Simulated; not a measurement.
SnSe: several calculations on one system

### Relaxation

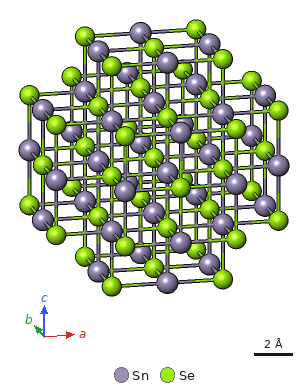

Starting structure of solid SnSe (set up in Fm-3m). Style: ball-and-stick. Shown: the conventional cell (4 times the calculation's cell), slightly off an axis. Lengths and directions refer to the drawn axes.

Computed with DFT PBEsol, scalar-relativistic, plane waves, PAW.

Input file:
```yaml
crystal:
  lattice:
    - [0.0, 3.01, 3.01]
    - [3.01, 0.0, 3.01]
    - [3.01, 3.01, 0.0]
  atoms:
    - { symbol: Sn, position: [0.0, 0.0, 0.0] }
    - { symbol: Se, position: [0.5, 0.5, 0.5] }
basis:
  ecutwfc: 420
kpoints:
  mp_grid: { grid: [8, 8, 8] }
hamiltonian:
  xc: pbesol
scf:
  occupations: { method: gaussian, width: 0.02 }
output:
  forces: true
  stress: true
  eigenvalues: true
relax:
  adjacent_minimum: "off"
  f_tol: 0.005
  max_steps: 80
  cell: { stress_tol: 0.05 }
```

Run as
```bash
dft run input.yaml --threads 1 --pin off --max-ram 2560MiB --backend cpu --events-out ev --progress --plain --runs-dir out
```

Q: Where does the relaxation end?

A: The energy falls by 6.3 meV per atom in 3 accepted moves (4 points after the start). All forces vanish by symmetry, so only the cell relaxes. Pressure: −1.94 GPa at the start and 0.00 GPa at the end. At 1 point the geometry stayed and the basis and grid were re-selected for the new cell (energy shift of 0.2 meV per atom at most each time). The atoms keep their places relative to the cell (all moves are under 0.005 Å). Cell: a = b = c 6.020 → 5.946 Å (−1.2 %). Volume −3.7 %. Near-neighbour distances that change, for instance: Sn1–Se2 3.010 → 2.973 Å. The space group stays Fm-3m (No. 225).

The end point in the same view:

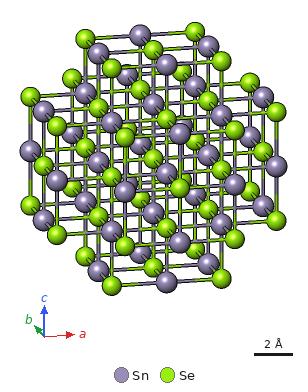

### Relaxation

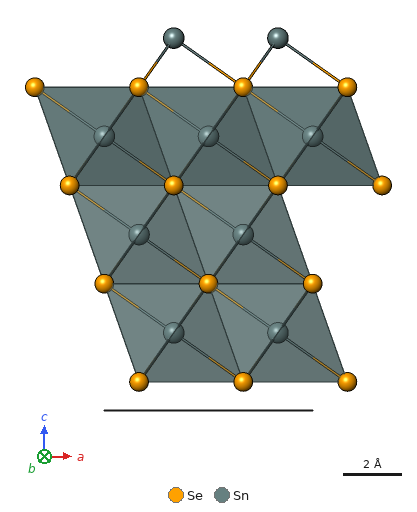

Starting structure of a slab of composition SnSe (cut from the Fm-3m phase). The picture is a polyhedral view of the 2 × 2 repeat of the cell, outlined in the plane, without the vacuum, seen along the b axis.

Case: (1 1 1) slab, atoms relaxed. The slab is the (1 1 1) face of SnSe.

These are results of DFT PBEsol, scalar-relativistic, plane waves, PAW, not measurements.

Input file:
```yaml
crystal:
  lattice:
    - [4.2041099673, 0.0, 0.0]
    - [-2.1020549836, 3.640866032, 0.0]
    - [0.0, 0.0, 27.0142449494]
  atoms:
    - { symbol: Se, position: [0.3333333333, 0.6666666667, 0.2776313021] }
    - { symbol: Sn, position: [0.6666666667, 0.3333333333, 0.3411652158] }
    - { symbol: Se, position: [0.0, 0.0, 0.4046991295] }
    - { symbol: Sn, position: [0.3333333333, 0.6666666667, 0.4682330432] }
    - { symbol: Se, position: [0.6666666667, 0.3333333333, 0.5317669568] }
    - { symbol: Sn, position: [0.0, 0.0, 0.5953008705] }
    - { symbol: Se, position: [0.3333333333, 0.6666666667, 0.6588347842] }
    - { symbol: Sn, position: [0.6666666667, 0.3333333333, 0.7223686979] }
basis:
  ecutwfc: 420
kpoints:
  mp_grid: { grid: [9, 9, 1] }
hamiltonian:
  xc: pbesol
scf:
  occupations: { method: gaussian, width: 0.05 }
output:
  forces: true
  eigenvalues: true
  write_density: true
  write_potential: true
  elf: true
  volumetric_format: npy
relax:
  adjacent_minimum: "off"
  f_tol: 0.02
  max_steps: 60
efield:
  axis: 3
  dipole_correction: true
  ramp_width: 0.04
```

Run as
```bash
dft run input.yaml --threads 1 --pin off --max-ram 2560MiB --backend cpu --events-out ev --progress --plain --runs-dir out
```

### Predict the outcome.

The largest move relative to the structure's centre is that of Sn2, 0.39 Å along the normal (−c). Largest moves by element: Sn 0.39 Å, Se 0.35 Å. The lattice vectors keep their values. Some distances before and after: Sn2–Se3 2.973 → 3.262 Å, Sn4–Se5 2.973 → 3.241 Å, Sn6–Se7 2.973 → 3.231 Å, Se1–Sn2 2.973 → 2.783 Å. Among the angles between lasting bonds that change: Se1–Sn2–Se1 90.0° → 98.1°, Sn2–Se1–Sn2 90.0° → 98.1°, Sn8–Se7–Sn8 90.0° → 96.6°. Over 5 geometry steps the energy falls by 0.736 eV per cell of the calculation. The largest force component goes from 2 to 0.0099 eV/Å.

History of the run:

```json
{"step": "0", "E − E(0), meV/atom": "0.00", "largest force component, eV/Å": "2.0408"}
{"step": "1", "E − E(0), meV/atom": "-67.20", "largest force component, eV/Å": "0.6232"}
{"step": "2", "E − E(0), meV/atom": "-85.17", "largest force component, eV/Å": "0.4839"}
{"step": "3", "E − E(0), meV/atom": "-91.13", "largest force component, eV/Å": "0.1613"}
{"step": "4", "E − E(0), meV/atom": "-91.89", "largest force component, eV/Å": "0.0286"}
{"step": "5", "E − E(0), meV/atom": "-91.96", "largest force component, eV/Å": "0.0099"}
```

After the run, drawn alike:

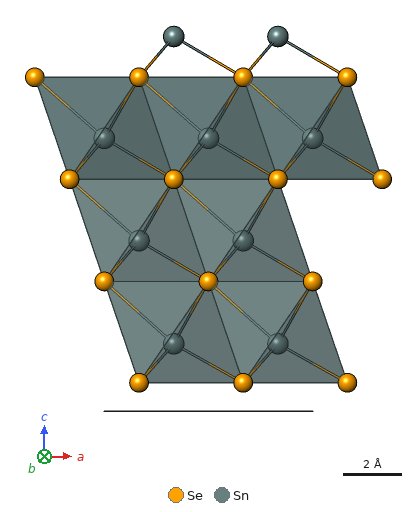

### A change

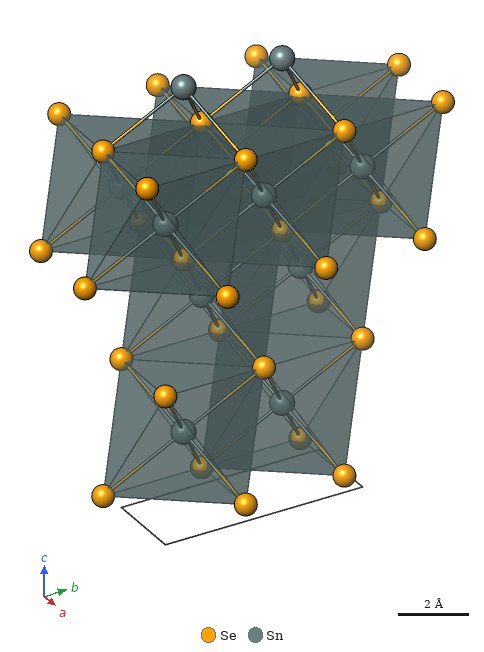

This is a (1 1 1) slab of SnSe as cut from the relaxed bulk. The picture is a polyhedral view of the 1 × 2 repeat of the cell, outlined in the plane, without the vacuum, seen slightly off an axis.

Theory: DFT PBEsol, scalar-relativistic, plane waves, PAW. Settings: plane-wave cutoff 420 eV; occupations gaussian; no spin polarisation. The k-mesh is chosen for each cell (8×8×8, 9×9×1). Smearing widths differ between the runs.

Now this is done to it. The atoms of the slab are relaxed at the bulk's in-plane cell.

> What does the calculation give for the changed structure?

The surface energy (mean of the two faces) falls from 0.97 to 0.59 J/m². The top spacing, between the Sn and Se planes, goes from 1.72 to 1.43 Å (−16.9 %), the bottom one (Se to Sn) from 1.72 to 1.36 Å (−20.7 %). The cell doesn't change. A Sn atom moves most relative to the structure's centre: 0.39 Å along the normal (−c). Largest moves by element: Sn 0.39 Å, Se 0.35 Å. Some distances before and after: Se–Sn 2.973 → 2.783 to 3.262 Å.

Drawn alike, the variant:

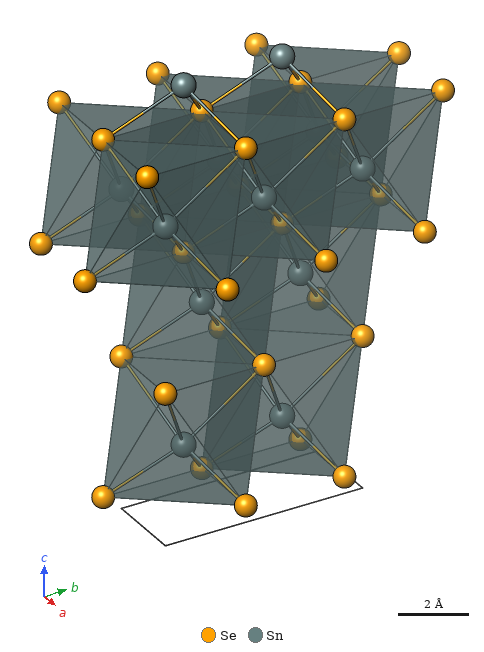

Wall time of the runs, where recorded: PBEsol cell relaxation (2 atoms), 5.2 s; PBEsol single point (2 runs, 2 to 8 atoms), 6.5 to 25 s each; PBEsol relaxation (8 atoms), 2 min. They ran on one thread of Intel Xeon 6975P-C (Granite Rapids). Each time covers all that its run computed. The hosts were shared, so the times are rough. The program was a development build.
